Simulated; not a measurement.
Input structure:

```cif
data_structure
_symmetry_space_group_name_H-M 'P 1'
_symmetry_Int_Tables_number 1
_cell_length_a 5.5581
_cell_length_b 5.9248
_cell_length_c 8.7881
_cell_angle_alpha 81.470
_cell_angle_beta 71.565
_cell_angle_gamma 62.027
_cell_volume 242.47
loop_
_atom_site_label
_atom_site_type_symbol
_atom_site_symmetry_multiplicity
_atom_site_Wyckoff_symbol
_atom_site_fract_x
_atom_site_fract_y
_atom_site_fract_z
_atom_site_occupancy
Zr1 Zr 1 a 0.00000 0.00000 0.00000 1
Zr2 Zr 1 a 0.30756 0.01624 0.32882 1
Zr3 Zr 1 a 0.61967 0.04466 0.66159 1
Zr4 Zr 1 a 0.91158 0.50256 0.15510 1
Zr5 Zr 1 a 0.19853 0.54460 0.49204 1
Zr6 Zr 1 a 0.57442 0.50524 0.82845 1
O1 O 1 a 0.18604 0.59797 0.97678 1
O2 O 1 a 0.52110 0.60178 0.32726 1
O3 O 1 a 0.84617 0.62673 0.67798 1
O4 O 1 a 0.82528 0.37907 0.99157 1
O5 O 1 a 0.15720 0.41866 0.30419 1
O6 O 1 a 0.42447 0.42869 0.67229 1
O7 O 1 a 0.72072 0.90593 0.16578 1
O8 O 1 a 0.99417 0.93692 0.48329 1
O9 O 1 a 0.34854 0.91182 0.81872 1
O10 O 1 a 0.15525 0.09948 0.14458 1
O11 O 1 a 0.37349 0.14064 0.50763 1
O12 O 1 a 0.74329 0.09905 0.84095 1
```

> Work out the structure from the coordinates.

It has the composition ZrO2. All rotations and mirrors are lost; the group is P1. It is a distorted form of a body-centred tetragonal structure, space group I4_1/amd (No. 141) within 0.60 Å: anatase. Atoms per cell: 18 (6 Zr, 12 O).

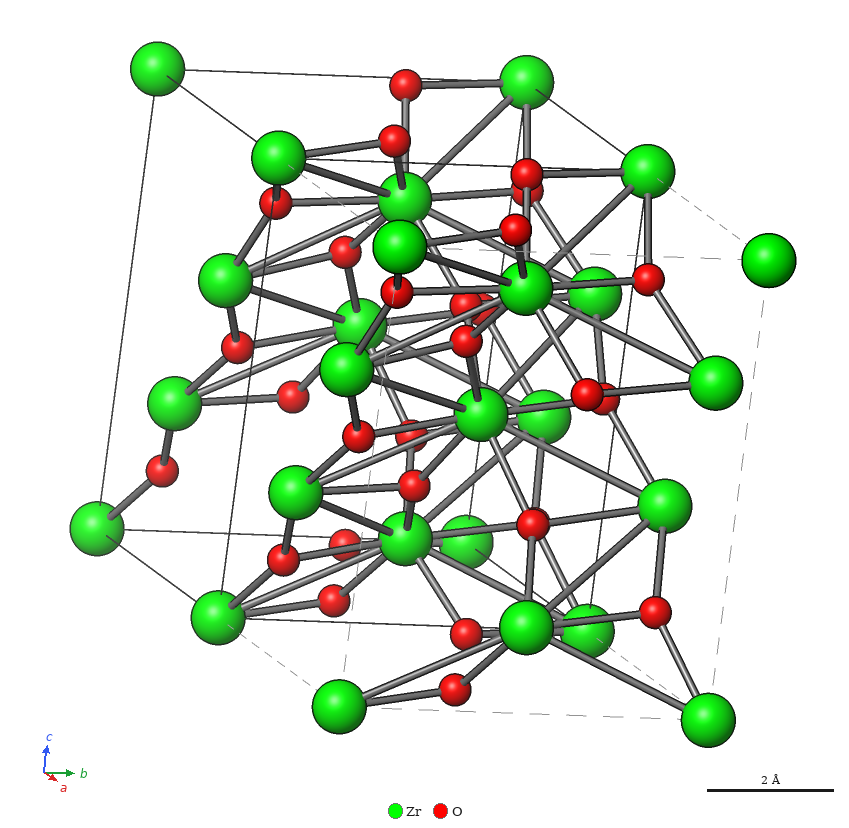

The image is a ball-and-stick drawing of a crystal, viewed slightly off an axis. The solid box is one unit cell, and 2×1×1 cells are shown. Colours: zirconium green, oxygen red.

The structure comes from a structure listed in the Materials Project. The cell is a frame of a molecular-dynamics run on it. An electronic-structure calculation with the program was run on it.

At this level of theory the cell isn't at rest (force components up to 2.2 eV/Å), so its distances can differ from those at equilibrium, the more so the softer the solid.
